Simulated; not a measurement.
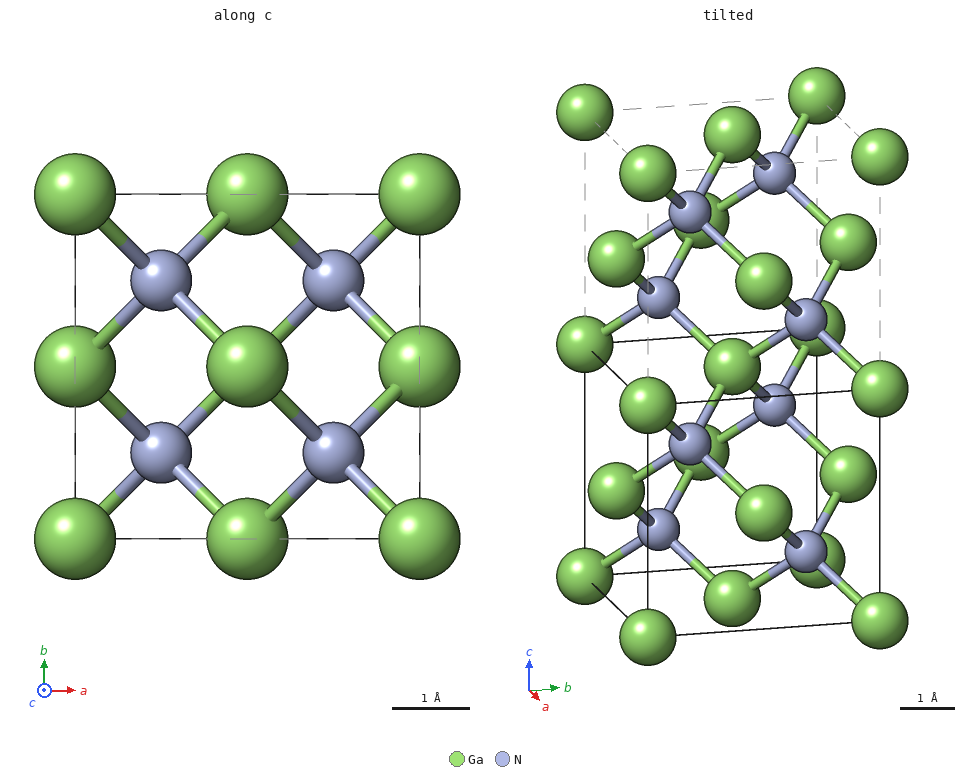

A ball-and-stick rendering, viewed along the c axis and slightly off an axis. One conventional unit cell is drawn solid; the view covers 1×1×2 cells.

GaN, space group F-43m (No. 216), a = 4.50 Å, b = 4.50 Å, c = 4.50 Å, α = 90.00°, β = 90.00°, γ = 90.00°.

Calculation details: unnamed code, DFT, PBEsol, plane waves, PAW; plane waves up to 420 eV, k-points about 0.30 Å⁻¹ apart, no spin polarisation.

Question: How large a gap does the method give, if there is one?

Answer: A semiconductor at this level, with a gap of 1.70 eV, direct.

Question: How large is ε∞?

Answer: ε∞ averages 6.0.

Starting structure: a structure listed in the Materials Project. Earlier steps of the study may have refined or changed the cell and positions. An electronic-structure calculation with the program was run on it.

Time and hardware: the PBEsol phonon run behind this took 16 s of wall time on 2 threads of Arm Neoverse V2, with a peak memory of 0.42 GiB. The host was shared, and the program was a development build.
